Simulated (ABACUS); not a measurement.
## N: 7 runs along one coordinate

System: N (4 atoms in the cell).
Method: Kohn-Sham DFT of a periodic cell, PBE, PseudoDojo NC SR 0.4.1 PBE standard, no spin polarisation (ABACUS 3.10.1).

The 7 runs differ only in the geometry, by an even scaling of the cell at fixed fractional positions. The structure derives from a Materials Project entry.

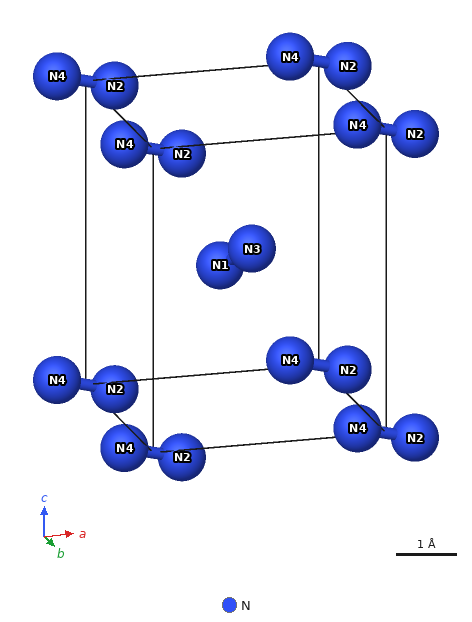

Figure 1. The structure of run 4 (ball-and-stick view of the cell of the calculation, seen at an oblique angle; atoms are numbered from 1 in the order of the input).

### Input file of run 4
```
INPUT_PARAMETERS
suffix              N
calculation         scf
basis_type          pw
pseudo_dir          ./
symmetry            1
dft_functional      pbe
ecutwfc             84
pseudo_rcut         10
nspin               1
nbands              14
ks_solver           dav
smearing_method     fd
smearing_sigma      0.00367493
scf_thr             1e-08
scf_nmax            100
mixing_type         broyden
mixing_beta         0.7
cal_force           1
cal_stress          1
kpar                4
```

### File STRU of run 4
```
ATOMIC_SPECIES
N 14.0070 N.upf

LATTICE_CONSTANT
1.8897261246

LATTICE_VECTORS
4.0840619700 0.0000000000 0.0000000000
0.0000000000 4.0840619700 0.0000000000
0.0000000000 0.0000000000 5.3459132500

ATOMIC_POSITIONS
Direct

N
0.0
4
0.4042752000 0.5957248000 0.5000000000 1 1 1
0.0957248000 0.0957248000 0.0000000000 1 1 1
0.5957248000 0.4042752000 0.5000000000 1 1 1
0.9042752000 0.9042752000 0.0000000000 1 1 1
```

### File KPT of run 4
```
K_POINTS
0
Gamma
7 7 5 0 0 0
```

Command:
```bash
OMP_NUM_THREADS=1 mpirun -np 4 abacus > log
```

Lattice vectors (Å) and fractional positions of run 4:
```
   4.084062    0.000000    0.000000
   0.000000    4.084062    0.000000
   0.000000    0.000000    5.345913
N   0.404275  0.595725  0.500000
N   0.095725  0.095725  0.000000
N   0.595725  0.404275  0.500000
N   0.904275  0.904275  0.000000
```

Run 6 differs from it as follows:
```diff
-4.0840619700 0.0000000000 0.0000000000
-0.0000000000 4.0840619700 0.0000000000
-0.0000000000 0.0000000000 5.3459132500
+4.1378057907 0.0000000000 0.0000000000
+0.0000000000 4.1378057907 0.0000000000
+0.0000000000 0.0000000000 5.4162622812
```

### Results, with one run withheld

```tsv
run	volume per atom (Å³)	free energy per atom, from the lowest run given (meV)	pressure (GPa)	gap on the mesh (eV)
1	20.954	18.80	4.77	7.08
2	21.400	8.00	3.01	7.04
3	21.846	1.87	1.41	6.99
4	22.292	0.00	−0.05	6.94
5	22.738	2.01	−1.38	6.89
6	23.184	?	?	?
7	23.629	16.30	−3.69	6.80
```

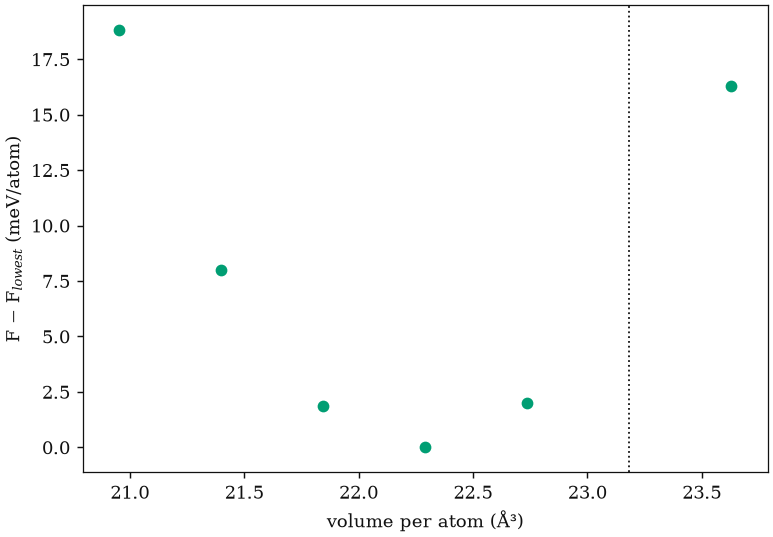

Figure 2. Free energy per atom of the runs given; the dotted line marks run 6.

Fit the runs given and predict run 6.

A cubic polynomial in V^(−2/3) (the Birch–Murnaghan form), fitted to the 6 runs given, misses them by under 0.01 meV per atom. With x = V^(−2/3) − 0.12693 Å⁻², it reads F = 0.26387 + 851.53 x + 6.8222e+05 x² − 9.925e+05 x³ (meV per atom). At run 6 it gives 7.55 meV per atom, and the run itself gives 7.55. The slope of the fit gives a pressure −dF/dV of −2.59 GPa there, and the run prints −2.59 GPa. The fit has its minimum at 22.277 Å³ per atom, where V d²F/dV² gives 69.8 GPa. Cell shape and fractional positions are held, so this is the stiffness under even scaling; the relaxed bulk modulus wasn't computed and can be far lower in a crystal of layers, chains or molecules like this one. The gap on the mesh goes, without turning, from 7.08 eV in run 1 to 6.80 eV in run 7; run 6 has 6.84 eV. These are gaps of this functional on this mesh, which can miss the band edges; they aren't the measured gap.

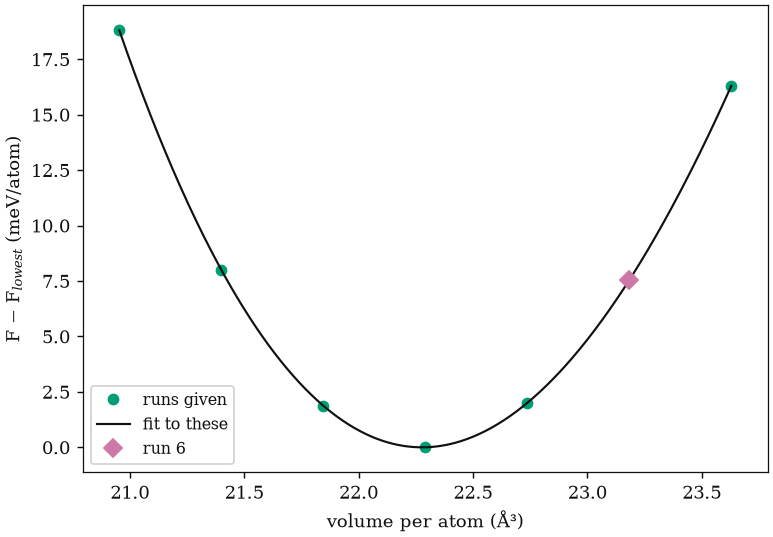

Figure 3. The fit and the withheld run.

### Some lines of the output (run 6)
```
[...]
                          Volume (Bohr^3) = 625.801
                             Volume (A^3) = 92.7341
 E_Fermi        -0.3974662773        -5.4078061338
 E_Fermi        -0.2724708239        -3.7071557437
 E_Fermi        -0.2811897381        -3.8257826573
 E_Fermi        -0.2802870947        -3.8135015638
 E_Fermi        -0.2799766502        -3.8092777500
 E_Fermi        -0.2799005944        -3.8082429578
 E_KS(sigma->0) -82.9846834081       -1129.0645410767
 E_Fermi        -0.2798987515        -3.8082178835
 final etot is -1129.0645411 eV
 EFERMI = -3.8082178835 eV
 TOTAL-PRESSURE: -25.918471 KBAR
 !FINAL_ETOT_IS -1129.0645410767319845 eV
```

Cost: 7 timed runs behind this (PBE equation of state; inputs of 4 atoms) took 14 to 18 s of wall time each (median 15 s), on 4 MPI ranks of Intel Xeon Platinum 8375C (Ice Lake). The hosts were shared with other jobs.
